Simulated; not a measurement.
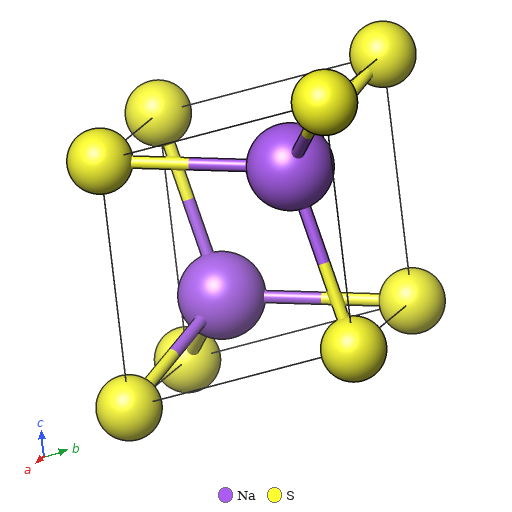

System: Na₂S, space group Fm-3m (No. 225). The picture shows the cell.

The given structure:
```yaml
crystal:
  lattice:
    - [0.00000, 3.26300, 3.26300]
    - [3.26300, 0.00000, 3.26300]
    - [3.26300, 3.26300, 0.00000]
  atoms:
    - { symbol: Na, position: [0.25000, 0.25000, 0.25000] }
    - { symbol: Na, position: [0.75000, 0.75000, 0.75000] }
    - { symbol: S, position: [0.00000, 0.00000, 0.00000] }
```

Calculation: biaxial strain in the xy plane and strain along z of a crystal, fractional coordinates fixed, by plane-wave density functional theory with PAW datasets, free energies less that of the undisturbed cell. Level: PBEsol, no spin polarisation.

```tsv
setting	value
wave cutoff	420 eV
k mesh	8×8×8
occupations	Gaussian
smearing width	0.05 eV
k shift	(0, 0, 0) (mesh steps)
start	as given
```

What does the calculation give for the map of the energy change over strain zz and strain xx = yy? The grid: strain zz −0.08, −0.04, 0, 0.04, 0.08 ; strain xx = yy −0.08, −0.04, 0, 0.04, 0.08.

At the origin the energy is lower than all eight neighbouring grid points, so a minimum lies at or close to the given structure. The energy change is least, 0 meV/atom, at strain zz of 0 and strain xx = yy of 0, and largest, 145 meV/atom, at strain zz of −0.08 and strain xx = yy of −0.08. Near the origin the softest direction lies along strain zz, turned by about 18° so that strain xx = yy takes the opposite sign; the curvature across the valley is 3.4 times that along it.

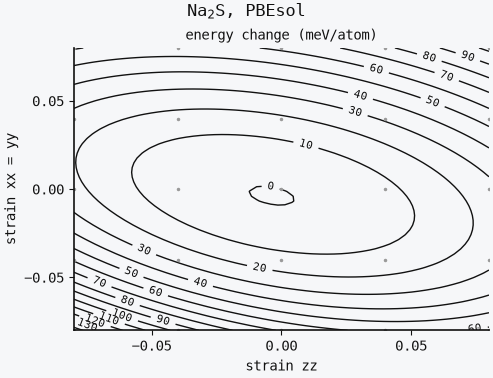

Note: reference crystal is not relaxed.

Time and hardware: 25 of the runs behind this (PBEsol single point; inputs of 3 atoms) took 1.3 to 4.3 s of wall time each (median 2.7 s), on one thread of Arm Neoverse V2. Launch command: `dft run input.yaml --threads 1 --pin off --max-ram 2560MiB --backend cpu --events-out ev --progress --plain --runs-dir out`. The hosts were shared, so the times are rough. The program was a development build.
